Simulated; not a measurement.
MoS₂

Input

```
crystal:
  lattice:
    - [3.170960904, 0.0304412247, 0.0]
    - [-1.5591175781, 2.730912085, 0.0]
    - [0.0, 0.0, 6.8100252139]
  atoms:
    - { symbol: Mo, position: [-0.0011433648, 5.78866e-05, 0.0] }
    - { symbol: S, position: [0.3339050157, 0.6666377234, 0.2285222344] }
    - { symbol: S, position: [0.3339050157, 0.6666377234, 0.7714777656] }
kpoints:
  mp_grid: { grid: [12, 12, 4] }
  band_path:
    path:
      - [0.0, 0.0, 0.0]
      - [0.5, 0.0, 0.0]
      - [0.3333333333, 0.3333333333, 0.0]
      - [0.0, 0.0, 0.5]
      - [0.5, 0.0, 0.5]
      - [0.3333333333, 0.3333333333, 0.5]
      - [0.333333, 0.328125, 0.0]
    npoints: 1
hamiltonian:
  xc: pbe
scf:
  occupations: { method: fermi_dirac, width: 0.02 }
  n_extra_bands: 4
output:
  forces: true
  stress: true
  eigenvalues: true
  write_density: true
  write_potential: true
  elf: true
  volumetric_format: npy
```

Command:

```sh
dft run input.yaml --threads 4 --pin off --max-ram 4608MiB --backend cpu --events-out ev --progress --plain --runs-dir out
```

Below, planes, directions and counts refer to the conventional cell (a = 3.14 Å, b = 6.81 Å, c = 3.17 Å, α = 90.00°, β = 119.17°, γ = 90.00°).

Space group Pm; a cell that goes back to a database of computed crystals (as listed there, or changed since), not necessarily the ambient phase; started from the database structure prototype, which need not be the ambient phase; changed on purpose from its base cell (shear xy strain +1.9%); computed pressure about 2 GPa in this cell; computed without spin polarisation.

These are results of DFT, PBE, plane waves, PAW, not measurements.

Q: What will maps of the valence pseudo-density and electron localisation function show?

A: Mo–S (2.40 Å): the density is about 0.62 e/Å³ at the midpoint; the ELF peaks at about 0.85 in the valence shell of S, 0.8 Å from its nucleus, and is about 0.45 at the midpoint.

Q: Metal or insulator at this level of theory?

A: It is gapped, with a Kohn–Sham gap of 1.3 eV at the computed k-points (the band edges may lie off the mesh, which would make the gap smaller).

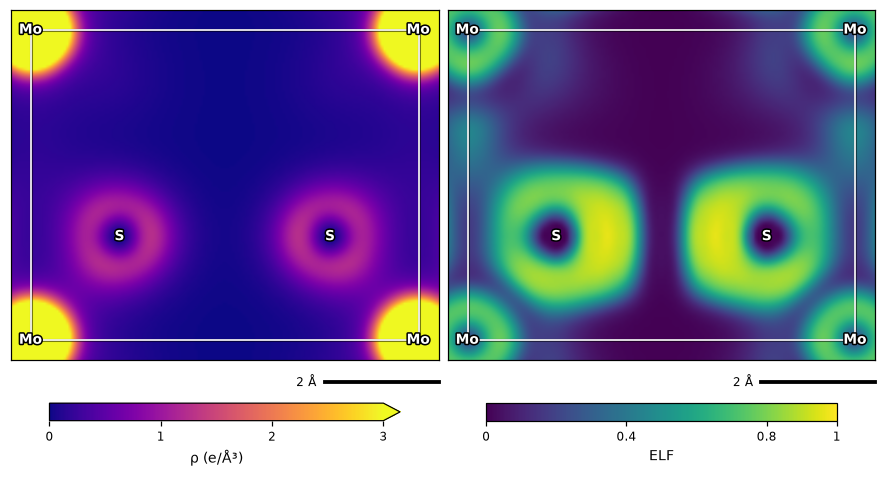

Computed valence pseudo-density and electron localisation function on the (101) plane of the conventional cell, in this order. 

Core electrons are frozen (PAW), and the valence fields are smoothed inside the atomic spheres.

Timing: the PBE single point behind this (3 atoms in its input) took 6.2 s of wall time on 4 threads of Arm Neoverse V2, with a peak memory of 0.53 GiB. The host was shared, and the program was a development build.
